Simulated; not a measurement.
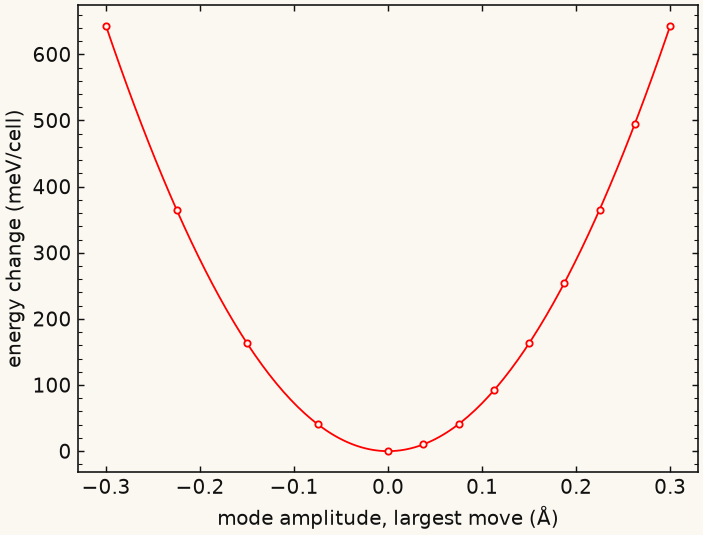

The picture above shows the energy change against mode amplitude for NbP, space group I4_1md (No. 109).

The given structure:
```
CELL_PARAMETERS angstrom
0.00000 -3.32025 0.00000
-3.32025 0.00000 0.00000
0.00000 0.00000 -11.29039
ATOMIC_POSITIONS crystal
Nb 0.00000 0.00000 0.24981
Nb 0.50000 0.50000 0.74981
Nb 0.00000 0.50000 0.49981
Nb 0.50000 0.00000 0.99981
P 0.00000 0.00000 0.66756
P 0.50000 0.50000 0.16756
P 0.50000 0.00000 0.41756
P 0.00000 0.50000 0.91756
```

Displacement pattern for amplitude 1 (x, y, z for each atom, in the order of the cell):
```csv
atom,x,y,z
Nb1,0.00,1.00,0.00
Nb2,0.00,-1.00,0.00
Nb3,0.00,0.85,0.00
Nb4,0.00,-0.85,0.00
P5,0.00,-0.89,0.00
P6,0.00,0.89,0.00
P7,0.00,0.93,0.00
P8,0.00,-0.93,0.00
```

Computed with an electronic-structure code: a normal mode of the cell frozen into a crystal at growing amplitude, by plane-wave density functional theory with PAW datasets, free energies less that of the undisturbed cell; scalar-relativistic. Level: PBEsol, no spin polarisation.

wave cutoff 420 eV; k mesh 14×14×4; occupations Gaussian; smearing width 0.15 eV; k shift (0, 0, 0) (mesh steps); start relaxed.

The points at mode amplitude −0.225, −0.075, 0.15 and 0.3 follow from computed ones by symmetry.

**Is the given structure stable along this path?**

Yes: the energy rises on both sides of the starting structure, which is therefore a minimum along this path.

**What does the calculation give for the harmonic force constant k (E = k x²/2 near the start)?**

14.5 eV/Å².

The computed values:

```tsv
mode amplitude, largest move (Å)	energy change (meV/cell)
-0.3000	642.8
-0.2250	365.3
-0.1500	163.1
-0.0750	40.8
0.0000	0.0
0.0375	10.2
0.0750	40.8
0.1125	91.8
0.1500	163.1
0.1875	254.4
0.2250	365.3
0.2625	495.2
0.3000	642.8
```

Timing: 9 of the runs behind this (PBEsol single point; inputs of 8 atoms) took 12 to 26 s of wall time each (median 19 s), on 2 threads of Intel Xeon 6975P-C (Granite Rapids). Launch command: `dft run input.yaml --threads 2 --pin off --max-ram 5120MiB --backend cpu --events-out ev --progress --plain --runs-dir out`. The hosts were shared, and the program was a development build.
